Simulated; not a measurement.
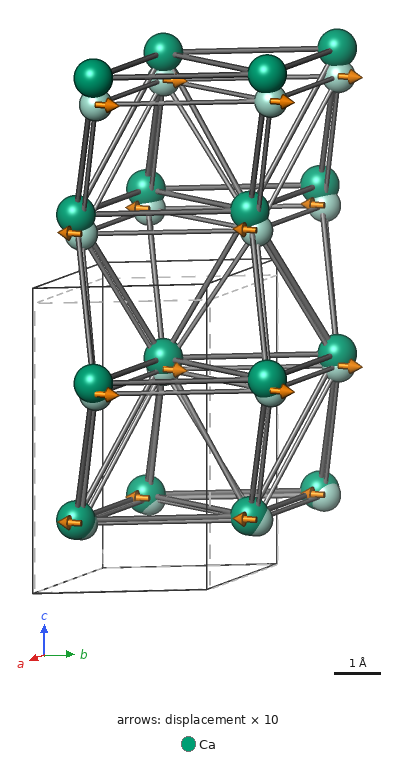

A symmetric starting cell of Ca, drawn pale, and a changed version of it, drawn solid. The orange arrows show how the atoms are displaced (without the part that the change of the cell carries along), magnified 10 times. Besides, the cell is strained by +5.5 % along c, +3.2 % along a, −1.7 % along [1 2 0] (volume +7.0 %). A ball-and-stick model of the cell of the calculation, reduced to other axes, repeated 2 × 2 × 2 with one cell outlined, seen slightly off an axis. Lengths and directions refer to the drawn axes.

These are results of DFT PBE, scalar-relativistic, plane waves, PAW, not measurements. (plane-wave cutoff 420 eV; k-point mesh 12 × 12 × 8; occupations gaussian; smearing width 0.1 eV; no spin polarisation)

**Describe the displacements and the computed response.**

Atoms are displaced by 0.06 Å relative to the cell. No relaxation follows. The starting cell wasn't computed here and needn't be at equilibrium, so the pressure needn't be due to the change alone. The pressure is −1.4 GPa (not all of it need come from the change, since the unchanged cell can be under pressure at this level too). The principal stresses (compression positive) are −0.2 GPa along [1 2 0], −1.6 GPa along a, −2.3 GPa along c. The largest forces, 0.083 eV/Å, act on 2 Ca atoms of the calculation's cell. The forces point straight back along the displacements (cosine −1.00). Among the bonded contacts that change: Ca–Ca 3.979 → 4.185 Å, Ca–Ca 3.945 → 4.013 to 4.068 Å, Ca–Ca 3.926 → 3.910 Å. The space group stays Cmcm (No. 63).

Timing: the PBE single point behind this (2 atoms in its input) needed 21 s of wall time on one thread (processor not recorded). The program was a development build.
